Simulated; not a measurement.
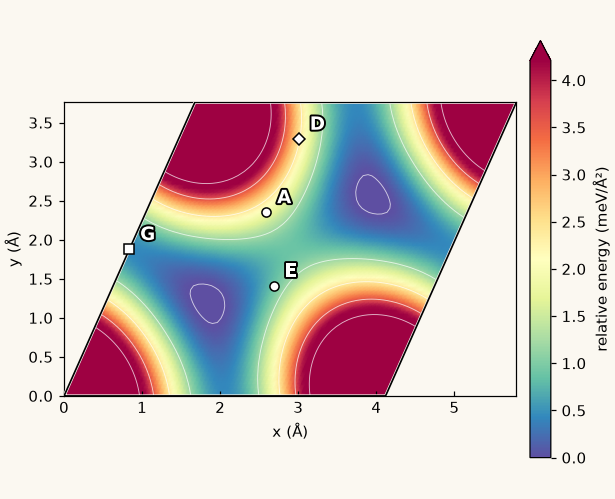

A bilayer of two HgBr₂ sheets, the upper one turned by 180 degrees about the normal (6 atoms in the cell). The upper layer of a bilayer is slid over the lower one; relaxed at each slide: nothing; the origin of the map has Br4 above Br3; the distance between the facing planes is held at 3.23 Å. Places are given modulo a cell vector. The map is drawn in real space over the plane of the slide. Grid: 8 × 8 points; 21 points were computed and 43 follow by symmetry. All energies are given in meV/Å² relative to the lowest grid point. At a held distance the lowest stacking need not be the one that binds best once the distance relaxes. Computed with DFT PBE+D3(BJ), scalar-relativistic, plane waves, PAW. Settings: cutoff 420 eV, k-mesh 7×7×1, gaussian smearing 0.05 eV, no spin polarisation.

Drawn: a smooth colour map with a few white contour lines, the outline of one cell of the plane, one colour for all values above the top of the scale, lettered points. Between grid points the surface is interpolated.

### What kind of point is each of A, D, G: minimum, saddle, maximum or slope?

A: on a slope; D: on a slope; G: saddle point. (In these two coordinates alone; a stationary point may lie a little off the grid point.)

### Rank the lettered points by energy, lowest first.

G (0.43 meV/Å²), E (0.9 meV/Å²), A (1.9 meV/Å²), D (2.4 meV/Å²).

Run time: the run behind this (6 atoms in its input) took 14 min of wall time on one thread of Arm Neoverse V1. Launch command: `dft run input.yaml --threads 1 --pin off --max-ram 3072MiB --backend cpu --events-out ev --progress --plain --runs-dir out`. The host was shared with other jobs. The program was a development build.
